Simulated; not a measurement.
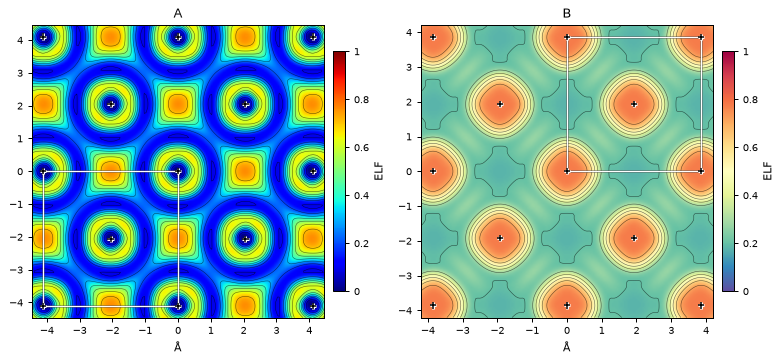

The ELF of 2 systems, each on a plane through atoms (crosses mark nuclei in the plane).

Method: DFT, PBE, PAW with the program's default frozen-core files, scalar-relativistic.

System 1: Ti, the (010) plane of the conventional cell. Space group Fm-3m; a cell that goes back to a database of computed crystals (as listed there, or changed since), not necessarily the ambient phase; computed without spin polarisation.

```
CELL_PARAMETERS angstrom
4.10915 0.00000 0.00000
0.00000 4.10915 0.00000
0.00000 0.00000 4.10915
ATOMIC_POSITIONS crystal
Ti 0.00000 0.00000 0.00000
Ti 0.50000 0.50000 0.00000
Ti 0.50000 0.00000 0.50000
Ti 0.00000 0.50000 0.50000
```

System 2: Rh, the (010) plane of the conventional cell. Space group Fm-3m; computed pressure about −5 GPa in this cell; computed without spin polarisation.

```
Rh
1.0
     3.85595    0.00000    0.00000
     0.00000    3.85595    0.00000
     0.00000    0.00000    3.85595
Rh
4
Direct
  0.00000 0.00000 0.00000
  0.50000 0.50000 0.00000
  0.50000 0.00000 0.50000
  0.00000 0.50000 0.50000
```

Question: Which map belongs to which system?

Answer: Panel A is system 1, Ti: the plane holds Ti. Ti–Ti (2.91 Å): the ELF is about 0.25 at the midpoint; no localised pair shows between them. Panel B is system 2, Rh: the plane holds Rh. Rh–Rh (2.73 Å): the ELF is about 0.25 at the midpoint (no shared electron pair shows on this line).

Of two timed runs behind this, the shorter needed 1.7 s of wall time and the longer 2.8 s, on one thread of Intel Xeon 6975P-C (Granite Rapids) or Intel Xeon at 2.8 GHz (Skylake/Cascade Lake). Launch command: `dft run input.yaml --threads 1 --pin off --max-ram 2048MiB --backend cpu --events-out ev --progress --plain --runs-dir out`. The hosts were shared with other jobs. The program was a development build.
